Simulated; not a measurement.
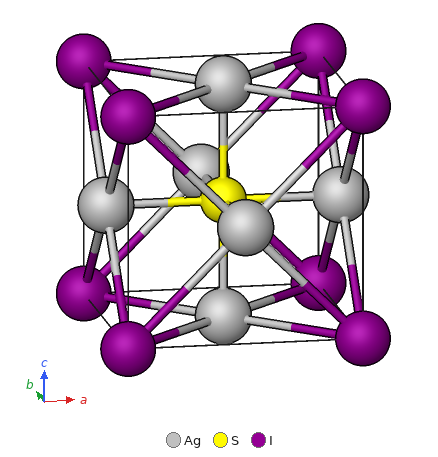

The crystal in a ball-and-stick representation, seen slightly off an axis. The outline marks the conventional unit cell.

Ag3SI, cubic antiperovskite, space group Pm-3m (No. 221), a = 4.960 Å, b = 4.960 Å, c = 4.960 Å, α = 90.00°, β = 90.00°, γ = 90.00°. Starting structure: a structure as deposited in the Crystallography Open Database. Earlier steps of the study may have refined or changed the cell and positions. A calculation with the program used it as input.

This one geometry was computed with an electronic-structure code (DFT, plane waves, PAW) at six levels of theory: PBE with spin-orbit coupling, PBE, dielectric-dependent PBE0 (fraction 1/eps_inf of PBE), r2SCAN, PBE0 and LDA. It was relaxed beforehand with r2SCAN.

Q: Which level gives the highest pressure at this volume, and what does that say about its equilibrium volume?

A: Highest: PBE with spin-orbit coupling (0.9 GPa), PBE (0.9 GPa), dielectric-dependent PBE0 (fraction 1/eps_inf of PBE) (0.9 GPa) and PBE0 (0.8 GPa), which points to the largest equilibrium volume. Lowest, with the smallest volume: LDA (-5.1 GPa). Levels within 0.5 GPa of each other can't be told apart.

Q: How does the band gap change with the level of theory?

A: PBE with spin-orbit coupling: a gap of 0.49 eV, indirect; LDA: a gap of 0.50 eV, indirect; PBE: a gap of 0.67 eV, indirect; r2SCAN: a gap of 1.16 eV, indirect; dielectric-dependent PBE0 (fraction 1/eps_inf of PBE): a gap of 1.48 eV, indirect; PBE0: a gap of 2.35 eV, indirect.

Q: Collect the results in a table.

A:
| level | cutoff (eV) | k-mesh of the run's cell | gap (eV) | pressure (GPa) |
| --- | --- | --- | --- | --- |
| PBE with spin-orbit coupling | 420 | 6×6×6 | 0.49 | 0.9 |
| PBE | 420 | 6×6×6 | 0.67 | 0.9 |
| dielectric-dependent PBE0 (fraction 1/eps_inf of PBE) | 420 | 4×4×4 | 1.48 | 0.9 |
| r2SCAN | 500 | 6×6×6 | 1.16 | 0.0 |
| PBE0 | 420 | 4×4×4 | 2.35 | 0.8 |
| LDA | 420 | 6×6×6 | 0.50 | -5.1 |

Gaps are taken on the k-mesh or band path of each run.

Timing: 6 timed runs behind this (inputs of 5 atoms) took 3.2 s to 1.9 min of wall time each (median 13 s), on 2 threads of AMD EPYC 7R13 (Zen 3), plus one NVIDIA H100 GPU for 3 of the runs. For example: LDA single point, 3.2 s on 2 threads; r2SCAN single point, 6.5 s on 2 threads; PBE band structure, 6.6 s on 2 threads; PBE0 single point, 44 s on one NVIDIA H100 GPU, with 2 threads. This isn't a like-for-like benchmark. The hosts were shared with other jobs. The program was a development build.
